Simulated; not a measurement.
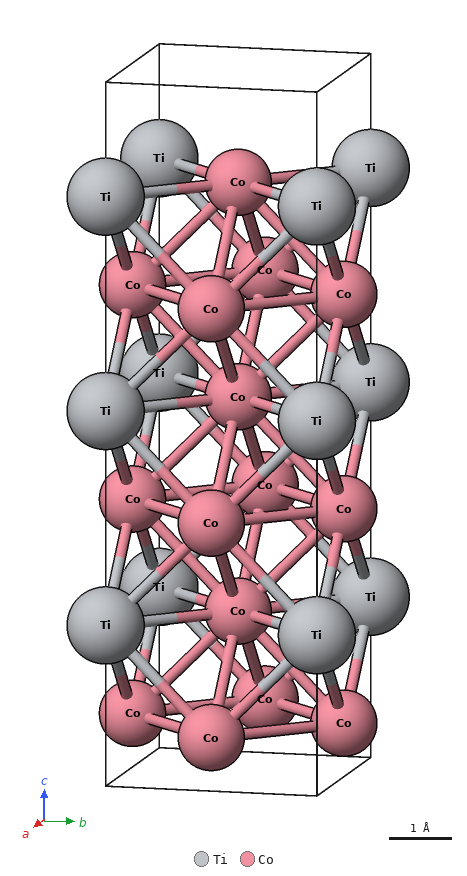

Structure drawing (ball-and-stick), viewed slightly off an axis. One conventional unit cell is framed, with atoms on its boundary repeated. Cell: a = 3.53 Å, b = 3.53 Å, c = 11.58 Å, α = 90.00°, β = 90.00°, γ = 90.00°.

The starting point was a structure as deposited in the Crystallography Open Database. The crystal was then opened or pressed together across a cut. It was run through an electronic-structure code as a DFT input.

What is this?

Answer. The solid is TiCo₃. The symmetry is that of P4mm (No. 99), on a primitive tetragonal lattice. With Z = 3, the cell contains 3 Ti, 9 Co. Ti takes three kinds of site: 1a with twelve Co in a cuboctahedral arrangement at about 2.5 Å; 1a with twelve Co in a cuboctahedral arrangement at about 2.5 Å; 1a with eight Co at about 2.5 Å. With all contacts inside bonding distance counted, the coordination numbers are Co 8 to 12 (mean 10.7). The contacts within bonding distance build TiCo3 layers parallel to (001).

Theory: DFT PBEsol, scalar-relativistic, plane waves, PAW. Numerical settings: wavefunction cutoff 420 eV, k-points about 0.14 Å⁻¹ apart, Gaussian smearing of 0.15 eV, collinear spins.

Which atoms carry magnetic moments in this run, and how do they order?

Answer. The state reached is ferrimagnetic. Sizes: Ti 0.3 μB and Co 0.7 to 1.5 μB; net moment 7.5 μB in the run's cell of 12 atoms.

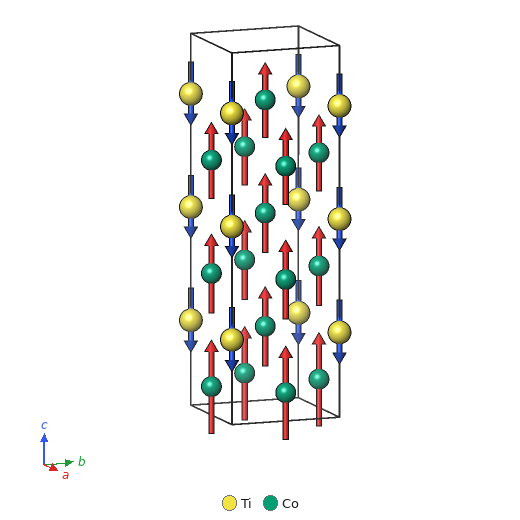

Site moments above 0.25 μB as arrows, small induced ones on non-metal atoms left out (red along the largest or up, blue against, purple across). The run's cell of 12 atoms is drawn, so axes and origin can differ from the first picture.

Metal or not?

Answer. No gap: in this calculation bands cross the Fermi level.

Do the forces and the stress vanish for this geometry?

Answer. No. The largest force is 1.49 eV/Å, on Co. The pressure is -3.9 GPa, so the cell would contract. The stress isn't hydrostatic: its largest component is 7.2 GPa in size.

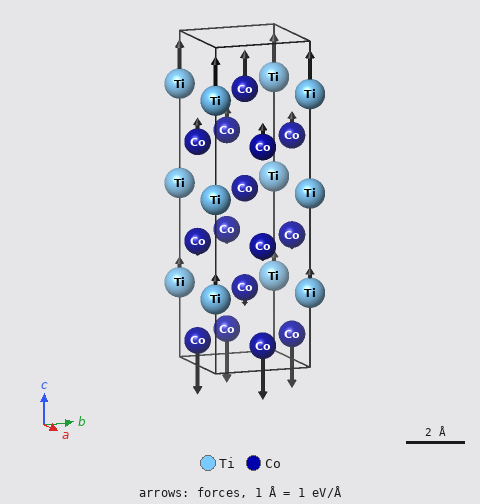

The forces as arrows. The run's cell of 12 atoms is drawn, so axes and origin can differ from the first picture.

Cost: the PBEsol single point behind this (12 atoms in its input) took 5.1 min of wall time on 2 threads of Intel Xeon 6975P-C (Granite Rapids), with a peak memory of 2.1 GiB. The command was `dft run input.yaml --threads 2 --pin off --max-ram 5120MiB --backend cpu --events-out ev --progress --plain --runs-dir out`. The host was shared with other jobs. The program was a development build.
